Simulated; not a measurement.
## Run report: P, geometry relaxation (part 2 of 2)

The same run, continued: P (Cmce, 4 atoms in the cell); DFT, PBE, dispersion d3bj, plane waves, PAW, no spin polarisation; cutoff 420 eV, 6×6×4 k-mesh, Fermi–Dirac smearing of 0.15 eV. The structure derives from an entry of the Crystallography Open Database. The settings are looser than a standard set-up, so the numbers are not reference values.

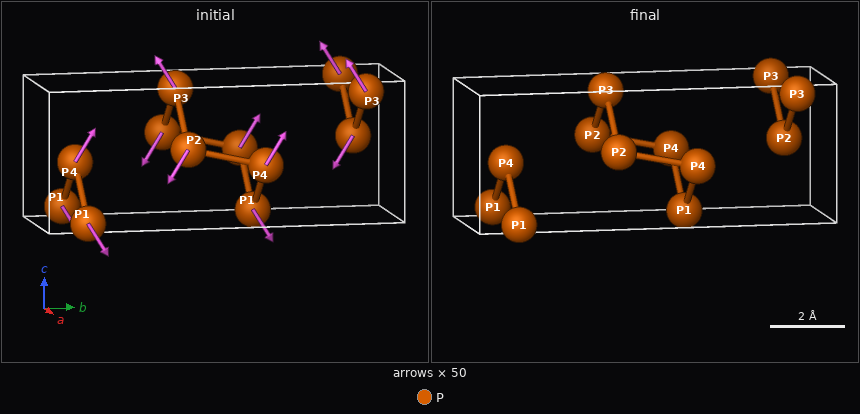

Before (left) and after (right) the relaxation, at one scale (ball-and-stick view of the cell 2 times as large as that of the calculation, set on its symmetry axes, seen slightly off an axis). The pink arrows give the displacements (without the part carried along by the change of the cell), magnified 50 times. The energy falls by 15.1 meV per cell of the calculation in 4 geometry steps. The largest force component goes from 0.21 to 0.00089 eV/Å. Pressure: 3.87 GPa at the start and 1.52 GPa at the end. The largest moves relative to the cell, 0.022 Å, are those of P1, P2, P3 and P4. The drawn cell changes at constant volume: a 3.350 → 3.407 Å (+1.7 %), b 9.920 → 9.959 Å (+0.4 %), c 3.900 → 3.820 Å (−2.1 %). Among the contacts that change: P1–P4 2.219 → 2.245 Å, P1–P3 2.219 → 2.240 Å. The space group stays Cmce (No. 64). A last SCF at the same geometry on a re-selected plane-wave basis shifts the energy by −0.1 meV per cell of the calculation. (Atoms are counted from 1 in the order of the input.)

```
basis re-selected at this cell: Δ(F+E_penalty+E_count) = -1.032e-4 eV, ΔP = +0.002 GPa vs the last step (what re-selecting the basis moved, of the pressure what is left beyond the Pulay correction that the steps carried, after the strain that the cell walked since its last selection, with what the two solves' SCF thresholds leave and, on support functions, any second-order correction that the steps lacked; it is no measure of the basis error at this ecutwfc). This SCF's stress stands 4.96e-2 GPa from its target on what of the cell is left free (relax.cell.stress_tol is 1.00e-1 GPa) and its largest allowed force component is 8.87e-4 eV/Å (relax.f_tol is 1.00e-2 eV/Å): within both
SCF converged after 4 iterations
Free energy (F): -3024.156885 eV
Harris-Foulkes:  -3024.156885 eV  (|F-HF|=8.64e-12)
Internal energy: -3024.115248 eV  (E = F + TS)
E sigma→0 (E₀):  -3024.136066 eV
Entropy (-TS):   -0.041637 eV (-10.409 meV/atom)
Fermi energy:    9.554435 eV
--- Per-component energies (eV) ---
  E_band       = 56.129618
  E_kinetic    = 283.962312
  E_local      = -173.515283  (includes V_loc(G=0)·N_el)
  E_nonlocal   = 135.622780
  E_hartree    = 42.535479
  E_xc         = -247.194739
  E_vxc        = -244.909219  (∫ρ·V_xc dr)
  E_paw        = -2277.303727  (= ΣΔE_a)
  E_vpaw       = -30.101872  (= ΣTr[D̂ρ^β])
  E_aug_tail   = 0.000013  (compensation charges beyond the density's cutoff)
  E_ewald      = -786.483684
  E_disp       = -1.738400  (pairwise vdW)
  E_smearing   = -0.041637  (= −TS)
  E_closure    = 0.000000  (closes the sum)
  Σ components = -3024.156885   (vs F -3024.156885, Δ=0.00e0)
--- Forces (eV/Å), atoms counted from 1 ---
  atom   1  P      0.00000000     0.00088713    -0.00053080
  atom   2  P      0.00000000    -0.00088713    -0.00053080
  atom   3  P     -0.00000000    -0.00088713     0.00053080
  atom   4  P     -0.00000000     0.00088713     0.00053080
  max |Σ_I F_I| component: 5.20e-18 eV/Å
--- Stress (GPa, compression-positive) ---
        1.519876      -0.000000      -0.000000
       -0.000000       1.562852       0.000000
       -0.000000       0.000000       1.467000
  P = ⅓ Tr σ = 1.5166 GPa (15.166 kbar)
--- Band table (eV; the first three rows and the last of 39) ---
  k-point 0: bands = ["-6.7003", "-2.8114", "1.1297", "1.8518", "4.3720", "5.0009", "5.9575", "6.4093", "7.0348", "8.5499", "10.8092", "11.3960", "11.5127", "13.6728"]
  k-point 1: bands = ["-6.1740", "-3.0835", "-0.0596", "2.1875", "3.5317", "5.4262", "5.7181", "6.6068", "7.3834", "9.0435", "11.0946", "11.2647", "11.6191", "12.8326"]
  k-point 2: bands = ["-4.7042", "-4.7042", "0.6804", "0.6804", "4.1207", "4.1207", "6.3772", "6.3772", "8.9949", "8.9949", "10.8115", "10.8115", "10.8786", "10.8786"]
  k-point 38: bands = ["-4.4247", "-4.4247", "-0.7513", "-0.7513", "6.2305", "6.2305", "7.3002", "7.3002", "8.5813", "8.5813", "10.7182", "10.7182", "11.6481", "11.6481"]
--- Relaxed structure (5 steps of the walk, 5 accepted, 1 SCFs on fresh bases) ---
  F+E_penalty+E_count = -3024.15688476 eV   max|allowed force component| = 8.871e-4 eV/Å   (the final SCF, on the basis selected at the relaxed cell)
  cell:  # Å, volume = 64.8019 Å³
    - [1.7033746542515928, -4.979470300739858, 4.640035507456543e-18]
    - [1.7033746542515928, 4.979470300739858, -4.640035507456546e-18]
    - [-2.9920451824536e-33, -3.648419310745763e-18, 3.8200081280701763]
  atoms:
    - { symbol: P, position: [0.8898233165193757, 0.11017668348062426, 0.058535649798298284] }
    - { symbol: P, position: [0.6101766834806244, 0.3898233165193757, 0.5585356497982985] }
    - { symbol: P, position: [0.11017668348062426, 0.8898233165193757, 0.9414643502017018] }
    - { symbol: P, position: [0.3898233165193757, 0.6101766834806244, 0.4414643502017017] }
```

## Trajectory as extended XYZ (Å, eV, eV/Å), 6 frames, from step=1 to step=6
```
4
Lattice="1.6749 -4.9601 0.0000 1.6749 4.9601 0.0000 0.0000 0.0000 3.9000" Properties=species:S:1:pos:R:3:forces:R:3 step=1 energy=-3024.14169 pressure_GPa=3.87
P     1.6749   -3.8787    0.2474    0.0000   0.2110  -0.1691
P     1.6749   -1.0814    2.1975    0.0000  -0.2110  -0.1691
P     1.6749    3.8787    3.6526    0.0000  -0.2110   0.1691
P     1.6749    1.0814    1.7026    0.0000   0.2110   0.1691
4
Lattice="1.6861 -4.9307 0.0000 1.6861 4.9307 0.0000 0.0000 0.0000 3.8974" Properties=species:S:1:pos:R:3:forces:R:3 step=2 energy=-3024.15036 pressure_GPa=2.75
P     1.6861   -3.8425    0.2456    0.0000   0.0492  -0.1148
P     1.6861   -1.0882    2.1943    0.0000  -0.0492  -0.1148
P     1.6861    3.8425    3.6519    0.0000  -0.0492   0.1148
P     1.6861    1.0882    1.7031    0.0000   0.0492   0.1148
4
Lattice="1.6920 -4.9477 0.0000 1.6920 4.9477 0.0000 0.0000 0.0000 3.8704" Properties=species:S:1:pos:R:3:forces:R:3 step=3 energy=-3024.15447 pressure_GPa=2.02
P     1.6920   -3.8534    0.2356    0.0000  -0.0188  -0.0355
P     1.6920   -1.0943    2.1708    0.0000   0.0188  -0.0355
P     1.6920    3.8534    3.6348    0.0000   0.0188   0.0355
P     1.6920    1.0943    1.6996    0.0000  -0.0188   0.0355
4
Lattice="1.7122 -4.9667 0.0000 1.7122 4.9667 0.0000 0.0000 0.0000 3.8101" Properties=species:S:1:pos:R:3:forces:R:3 step=4 energy=-3024.15542 pressure_GPa=1.48
P     1.7122   -3.8707    0.2272    0.0000   0.0052  -0.0718
P     1.7122   -1.0960    2.1323    0.0000  -0.0052  -0.0718
P     1.7122    3.8707    3.5828    0.0000  -0.0052   0.0718
P     1.7122    1.0960    1.6778    0.0000   0.0052   0.0718
4
Lattice="1.7034 -4.9795 0.0000 1.7034 4.9795 0.0000 0.0000 0.0000 3.8200" Properties=species:S:1:pos:R:3:forces:R:3 step=5 energy=-3024.15678 pressure_GPa=1.51
P     1.7034   -3.8822    0.2236    0.0000   0.0009  -0.0005
P     1.7034   -1.0972    2.1336    0.0000  -0.0009  -0.0005
P     1.7034    3.8822    3.5964    0.0000  -0.0009   0.0005
P     1.7034    1.0972    1.6864    0.0000   0.0009   0.0005
4
Lattice="1.7034 -4.9795 0.0000 1.7034 4.9795 0.0000 0.0000 0.0000 3.8200" Properties=species:S:1:pos:R:3:forces:R:3 step=6 energy=-3024.15688 pressure_GPa=1.52
P     1.7034   -3.8822    0.2236    0.0000   0.0009  -0.0005
P     1.7034   -1.0972    2.1336    0.0000  -0.0009  -0.0005
P     1.7034    3.8822    3.5964    0.0000  -0.0009   0.0005
P     1.7034    1.0972    1.6864    0.0000   0.0009   0.0005
```

The run was set up as follows.

## Input
```yaml
crystal:
  lattice:
    - [1.6749452841, -4.9600582183, 0.0]
    - [1.6749452841, 4.9600582183, 0.0]
    - [0.0, 0.0, 3.9000503675]
  atoms:
    - { symbol: P, position: [0.890990459, 0.109009541, 0.0634449728] }
    - { symbol: P, position: [0.609009541, 0.390990459, 0.5634449728] }
    - { symbol: P, position: [0.109009541, 0.890990459, 0.9365550272] }
    - { symbol: P, position: [0.390990459, 0.609009541, 0.4365550272] }
basis:
  ecutwfc: 420
kpoints:
  mp_grid: { grid: [6, 6, 4] }
hamiltonian:
  xc: pbe
  dispersion: d3bj
scf:
  occupations: { method: fermi_dirac, width: 0.15 }
output:
  forces: true
  stress: true
  eigenvalues: true
  write_density: true
  write_potential: true
  elf: true
  volumetric_format: npy
relax:
  adjacent_minimum: "off"
  f_tol: 0.01
  max_steps: 30
  cell: { stress_tol: 0.1, fix: [volume] }
```

Run as:
```bash
dft run input.yaml --threads 1 --pin off --max-ram 2560MiB --backend cpu --events-out ev --progress --plain --runs-dir out
```

## Summary

```json
{"quantity": "outcome", "value": "converged"}
{"quantity": "space group (tolerance 0.01 Å)", "value": "Cmce (64)"}
{"quantity": "electrons treated", "value": "20"}
{"quantity": "free energy", "value": "−3024.1569 eV"}
{"quantity": "Fermi energy", "value": "9.554 eV"}
{"quantity": "gap on the k-point mesh", "value": "none (metallic)"}
{"quantity": "pressure", "value": "1.52 GPa"}
{"quantity": "final volume", "value": "64.80 Å³"}
{"quantity": "largest force (length of the vector) at the end", "value": "0.001 eV/Å"}
{"quantity": "final cell", "value": "a = 5.263 Å, b = 5.263 Å, c = 3.820 Å, α = 90.00°, β = 90.00°, γ = 142.23°"}
{"quantity": "hardware", "value": "1 thread of Intel Xeon @ 2.50GHz (Skylake/Cascade Lake), 64 GiB of memory available, shared host"}
{"quantity": "wall time", "value": "17 s"}
{"quantity": "peak memory", "value": "0.39 GiB"}
```

## Notes

Settings noted for this run: volume x 0.94, shape and atoms relaxed. These settings are looser than, or depart from, a standard set-up, so the numbers are not reference values for this system. Results are sensitive to the k-point mesh.
